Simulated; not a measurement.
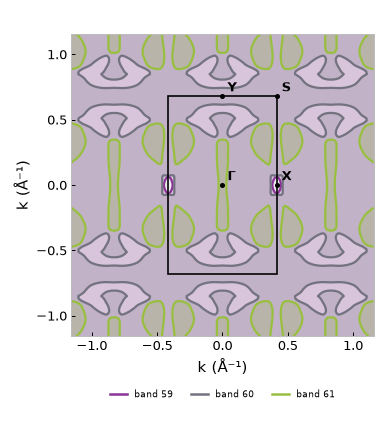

LaCu (Pnma): cut through the Fermi surface in the plane through Γ, X and Y, filled states shaded.

Theory: DFT PBE, scalar-relativistic, plane waves, PAW; levels and slopes on a dense k mesh at the converged density. No spin polarisation. Mesh 14×24×20, interpolated with the band slopes. Unrelaxed database geometry. The cell comes from a database of computed structures, not from a measurement.

**For each band, say where it is filled and where empty.**

| band | Γ | X | Y | S |
| --- | --- | --- | --- | --- |
| band 59 | filled | empty | filled | filled |
| band 60 | filled | empty | filled | filled |
| band 61 | filled | empty | empty | empty |

**What are the full three-dimensional sheets?**

Band 59: one hole pocket centred at X, no more than about three mesh steps wide (0.07 % of the zone); mean Fermi speed 3.6 × 10⁵ m/s; weight La (52 %) and Cu (48 %).
Band 60: two hole pockets in a ring or shell around points on the Y–Γ line (each 0.71 % of the zone), eight hole pockets away from the named points and lines (each 0.19 % of the zone), only 40 meV deep and one open hole tube parallel to Γ–X; mean Fermi speed 2.6 × 10⁵ m/s; weight La (59 %) and Cu (41 %).
Band 61: four electron pockets away from the named points and lines (each 1.0 % of the zone) and one electron pocket centred at Γ (0.64 % of the zone); mean Fermi speed 3.4 × 10⁵ m/s.
A pocket cut by a face of the zone is counted once with the part on the opposite face.
Weights are shares of the states' density in the atoms' Voronoi cells.
The shape of the surface of band 59 and band 60 changes its kind within 0.03 eV of this level, so small parts may appear, vanish, join or separate.

Spin-orbit coupling is left out; with La it can split, shift or remove sheets. Necks and pockets thinner than about two mesh steps aren't resolved, so separate pockets may in truth be joined.

Cost: the run behind this (8 atoms in its input) needed 17 min of wall time on 2 threads of Arm Neoverse N1, with a peak memory of 3 GiB. Command: `dft run input.yaml --threads 2 --pin off --max-ram 5120MiB --backend cpu --events-out ev --progress --plain --runs-dir out`. The host was shared with other jobs. The program was a development build.
